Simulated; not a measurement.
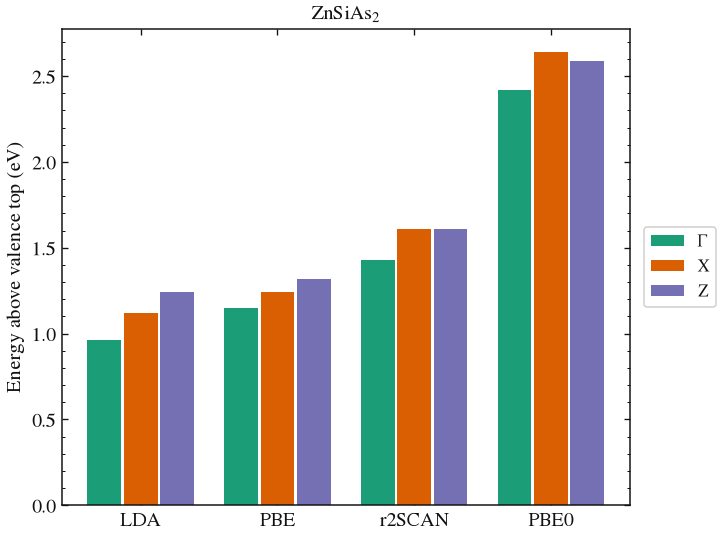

Lowest conduction level at each named k point, counted from the valence-band top at Γ, by several methods on one cell of chalcopyrite-type ZnSiAs2, space group I-42d, 8 atoms in the primitive cell, relaxed with r2SCAN; a = 5.604 Å, c = 10.930 Å (tetragonal axes). All runs are without spin-orbit coupling and carry no moments. In reduced coordinates of the cell that was run, X is (0, 0, 0.5) and Z is (0.5, 0.5, −0.5).

| method | program | Γ (eV) | X (eV) | Z (eV) |
| --- | --- | --- | --- | --- |
| LDA | unnamed code | 0.96 | 1.12 | 1.24 |
| PBE | unnamed code | 1.15 | 1.24 | 1.32 |
| r2SCAN | unnamed code | 1.43 | 1.61 | 1.61 |
| PBE0 | unnamed code | 2.42 | 2.64 | 2.59 |

### Estimate the HSE06 values. It was run as: HSE06, built-in PAW set, 4×4×4 k mesh, 420 eV cutoff, fixed occupations.

HSE06 screens off the long-range part of PBE0's exact exchange, so it lies between PBE and PBE0, here 0.65 eV under PBE0 at Γ. HSE06 gives 1.77 eV at Γ, 2.01 eV at X and 1.95 eV at Z, which is +0.62 eV from PBE at Γ.

### Does HSE06 shift these levels rigidly from PBE?

The shifts are +0.62 eV at Γ, +0.77 eV at X and +0.63 eV at Z, and at points that aren't plotted +0.78 eV (N), +0.75 eV (P), +0.66 eV (Σ) and +0.76 eV (Y): over the named points that both runs hold, a spread of 0.16 eV on a mean of 0.71 eV, so one shift describes them only roughly.

### How do the methods rank at Γ?

From low to high: LDA 0.96, PBE 1.15, r2SCAN 1.43, HSE06 1.77, PBE0 2.42 eV.

Settings. LDA: built-in PAW set, 6×6×6 k mesh, 420 eV cutoff, fixed occupations. PBE: built-in PAW set, 6×6×6 k mesh, 420 eV cutoff, Fermi-Dirac smearing of 0.02 eV. r2SCAN: built-in PAW set, 6×6×6 k mesh, 500 eV cutoff, fixed occupations. PBE0: built-in PAW set, 4×4×4 k mesh, 420 eV cutoff, fixed occupations.

These are five of the 7 methods that were run on this cell. Spin-orbit coupling is left out, which matters for As. LDA, r2SCAN, HSE06 and PBE0: the PAW data sets were made with another functional. LDA, GGA and most meta-GGA functionals understate gaps. HSE06 and PBE0: the k mesh is thin for exact exchange. In reduced coordinates of the cell that was run, N is (0, 0.5, 0), P is (0.25, 0.25, 0.25), Σ is (−0.316, 0.316, 0.316) and Y is (−0.131, 0.131, 0.5).

Wall time of the runs with 8 atoms in the input: LDA single point, 12 s on 2 threads; PBE band structure, 15 s on 4 threads; r2SCAN single point, 17 s on 4 threads; HSE06 single point, 2.8 min on 4 threads; PBE0 single point, 3 min on 4 threads. They ran on AMD EPYC 7R13 (Zen 3) or Arm Neoverse V2. Launch command of the longest: `dft run input.yaml --threads 4 --pin off --max-ram 5529MiB --backend cpu --events-out ev --progress --plain --runs-dir out`. Each time covers all that its run computed. The hosts were shared, and the program was a development build.
